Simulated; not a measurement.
**NbAl₃: densities and their changes**

Space group I4/mmm. The cell comes from a database of computed structures, not from a measurement.

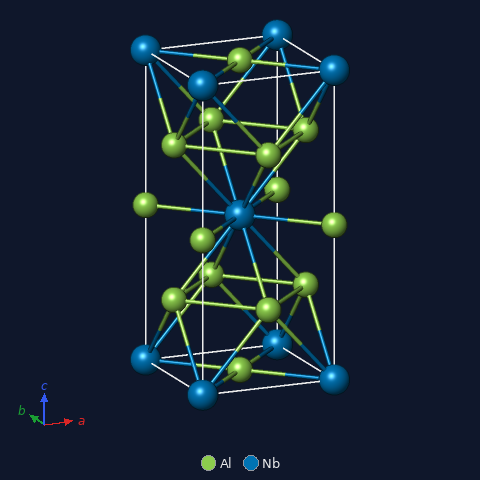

The conventional cell.

```
Al Nb
1.0
     3.83397    0.00000    0.00000
     0.00000    3.83397    0.00000
     0.00000    0.00000    8.58490
Al Nb
6 2
Direct
  0.50000 0.50000 0.00000
  0.00000 0.00000 0.50000
  0.00000 0.50000 0.25000
  0.50000 0.00000 0.75000
  0.50000 0.00000 0.25000
  0.00000 0.50000 0.75000
  0.00000 0.00000 0.00000
  0.50000 0.50000 0.50000
```

The calculation used DFT PBE, scalar-relativistic, plane waves, PAW.

Core electrons are frozen (PAW), so the maps are meaningful between the atoms, not at the nuclei.

### 1. Bonding charge

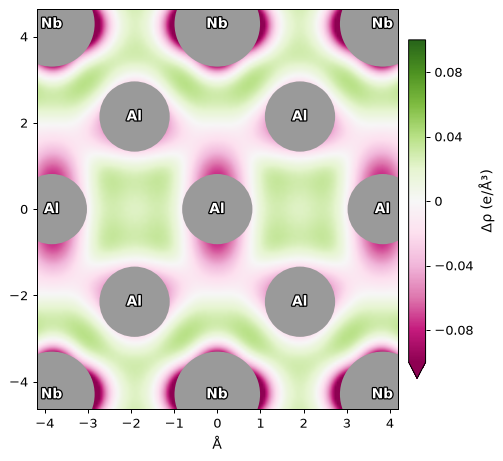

Density of the crystal less the sum of free-atom densities: a map on the (010) plane of the conventional cell, with grey discs over the atomic cores. Cores are masked to 0.8 Å (Al) and 1.0 Å (Nb).

Where does charge go when the atoms form this crystal?

Al–Al (2.71 Å): Δρ is +0.02 e/Å³ at the midpoint (this contact isn't in the plane drawn).
- Al–Nb (2.71 Å): Δρ is +0.03 e/Å³ at the midpoint (this contact isn't in the plane drawn).
- Over the whole cell, outside the masked cores, the largest gain, 0.05 e/Å³, lies 1.6 Å from a niobium nucleus and 1.7 Å from an aluminium one, and the largest loss lies at the edge of the masked core of Nb.
- The rearranged charge, half the integral of |Δρ|, is about 0.22 e an atom.

### 2. States by energy

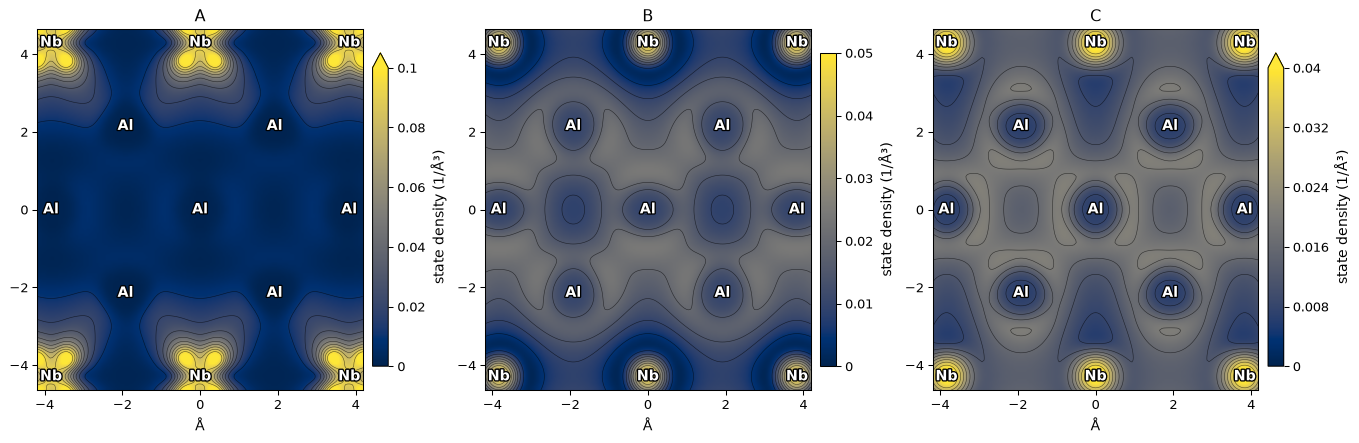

NbAl₃: densities of the states in three energy windows, on the (010) plane of the conventional cell.

The windows, about the Fermi level, are −10.4 to −6.9 eV, −6.9 to −3.5 eV and −1.2 to 0.0 eV. Which panel shows which?

Panel A: −1.2 to 0.0 eV, the filled states just under the Fermi level, mainly Nb 4d (70 %) and Al 3p (30 %).
Panel B: −10.4 to −6.9 eV, the lower third of the occupied valence band, mainly Al 3p (45 %), Al 3s (40 %) and Nb 5s (10 %).
Panel C: −6.9 to −3.5 eV, the middle third of the occupied valence band, mainly Al 3p (50 %), Al 3s (25 %) and Nb 4d (25 %).
The characters are Löwdin shares on a minimal set of atomic orbitals. At the bottom of an sp band the diffuse p orbitals of such a set take a share of s-like charge between the atoms, so the p share there is overstated.

### 3. Change of volume

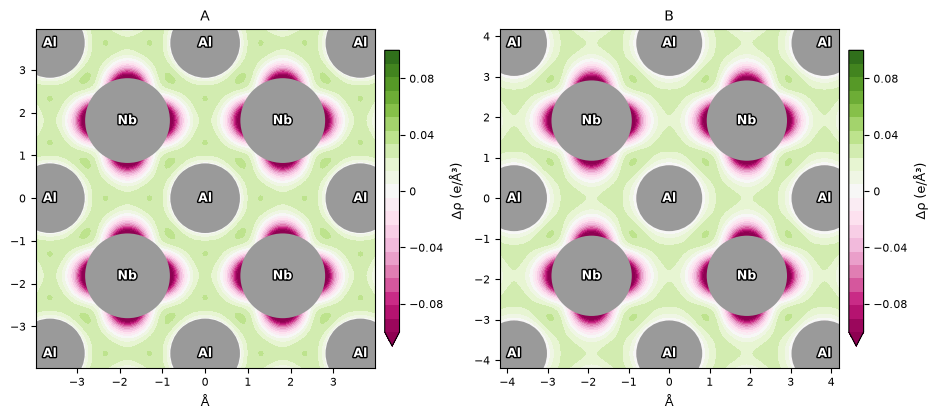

NbAl₃: deformation density on the (001) plane of the conventional cell at two volumes, with the same fractional coordinates and one colour scale. Grey discs cover the cores.

Which panel is the larger cell, by how much, and what changes?

B is the larger cell: A has 85 % of the volume of B.
From B to A, Al–Nb goes from 2.71 to 2.57 Å, and Δρ at its midpoint stays at +0.03 e/Å³.
The pressure is 2 GPa in B and 32 GPa in A.
The rearranged charge is 0.22 e an atom in B and 0.22 e in A.

### 4. Moving an atom

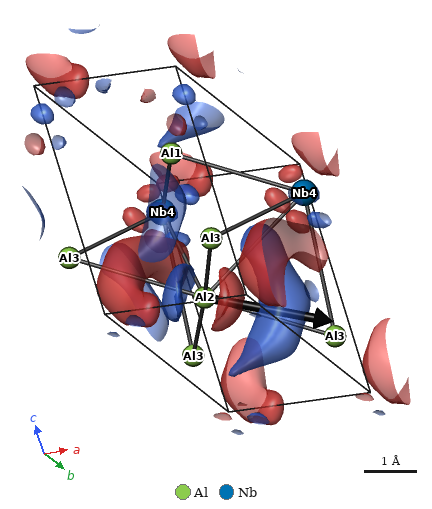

Al2 was moved by 0.05 Å roughly along [1 1 0] in the axes of the cell drawn (arrow, not to scale). Change of the density less the rigid motion of the neutral atom's own density: blue surfaces at +0.002 and red ones at −0.002 e/Å³, in the cell of the calculation (origin moved) seen at an oblique angle.

Describe the electronic response.

About 0.02 e is rearranged in the cell. Outside the cores the largest gain, 0.005 e/Å³, lies 1.1 Å from an aluminium nucleus, and the largest loss lies there too, on other sides.

What restoring force does the calculation give for this move?

The force on it changes by 0.40 eV/Å along the move, against it: a stiffness of about 8 eV/Å² for this sublattice shift.

### 5. Putting it together

The two pressures give a mean stiffness −ΔP/Δln V of about 185 GPa over this range, with the atoms held at their fractional positions.

Timing: 4 timed runs behind this (inputs of 4 atoms) took 9.6 s to 2.7 min of wall time each, on one thread of Arm Neoverse N1. Launch command: `dft run input.yaml --threads 1 --pin off --max-ram 2560MiB --backend cpu --events-out ev --progress --plain --runs-dir out`. The hosts were shared, so the times are rough. The program was a development build.
